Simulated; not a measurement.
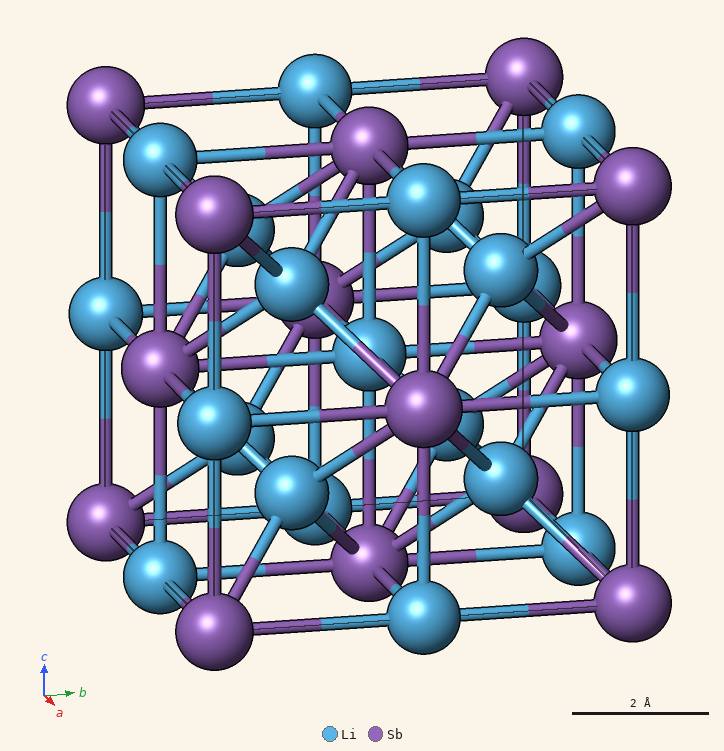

This ball-and-stick model is shown slightly off an axis. One conventional unit cell is framed, with atoms on its boundary repeated. Cell: a = 6.38 Å, b = 6.38 Å, c = 6.38 Å, α = 90.00°, β = 90.00°, γ = 90.00°.

Provenance: a structure as deposited in the Crystallography Open Database. Earlier steps of the study, as a rule a relaxation of our own, may have changed the cell and positions, so they can lie some per cent off the listed ones. A calculation with the program used it as input.

> What is this?

The formula is Li₃Sb. It belongs to space group Fm-3m (No. 225) and has a face-centred cubic lattice. Structure type: D0₃ (BiF₃ or Fe₃Al type). With Z = 4, the cell contains 12 Li, 4 Sb. Sb bonds to 14 Li at about 2.8 to 3.2 Å. The bonds build a three-dimensional framework.

The calculation used DFT LDA, scalar-relativistic, plane waves, PAW, with E_cut = 420 eV, k-points about 0.21 Å⁻¹ apart, Gaussian smearing of 0.02 eV, no spin polarisation.

> Predict the gap.

A semiconductor at this level, with a gap of 0.77 eV, indirect.

> What charge does Bader's analysis assign to each element?

Li +0.82 e; Sb -2.45 e.

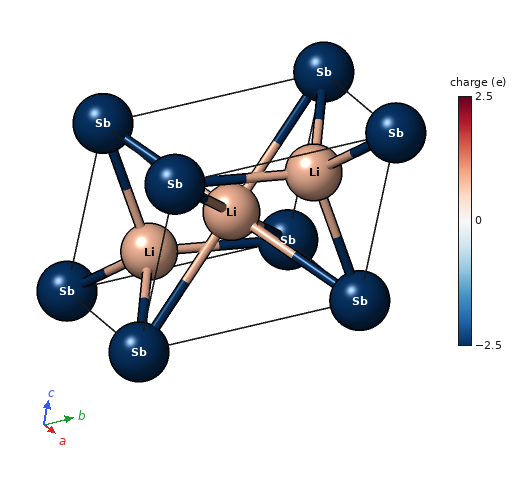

The atoms coloured by those charges. The run's cell of 4 atoms is drawn, so axes and origin can differ from the first picture.

> Has the structure come to rest?

Yes. All forces vanish to within 0.01 eV/Å. The pressure is 0.0 GPa, close to zero.

A run of the LDA single point behind this (4 atoms in its input) needed 95 s on one thread of Intel Xeon at 2.5 GHz (Skylake/Cascade Lake), with a peak memory of 0.36 GiB. Launch command: `dft run input.yaml --threads 1 --pin off --max-ram 2560MiB --backend cpu --events-out ev --progress --plain --runs-dir out`. The host was shared, and the program was a development build.
